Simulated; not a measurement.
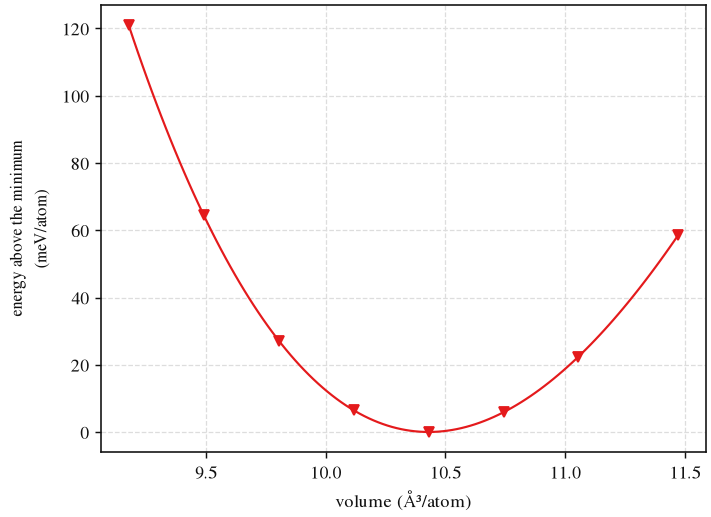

The picture above shows the energy above the minimum against volume.

Method: third-order Birch-Murnaghan fit to density functional energies at scaled volumes of the given relaxed cell, shape and atoms relaxed at each volume (as far as symmetry leaves them free); energies count from the fitted minimum; plane waves with PAW datasets, Γ-centred k mesh. Level: r2SCAN, no spin polarisation.

For which of these solids was it computed?
A. B₂Ru, Pmmn (No. 59)
B. Ti₃O, P6_3/mcm (No. 193)
C. AlN, F-43m (No. 216)

C, AlN: energy above the minimum from 0.0 meV/atom to 120.9 meV/atom, V0 10.43 Å³/atom, B0 210 GPa. The others give: Ti₃O, energy above the minimum from 0.0 meV/atom to 116.1 meV/atom, V0 13.82 Å³/atom, B0 152 GPa; B₂Ru, energy above the minimum from 0.0 meV/atom to 147.2 meV/atom, V0 8.965 Å³/atom, B0 292 GPa.

For Ti₃O, limits of the calculation: no spin polarisation, a magnetic state may lie lower.

Run times: 24 of the runs behind this (inputs of 2 to 8 atoms) took 2 s to 4.5 min of wall time each (median 63 s), on 1 to 2 threads of various AMD EPYC, Arm Neoverse and Intel Xeon processors. The hosts were shared with other jobs. The program was a development build.
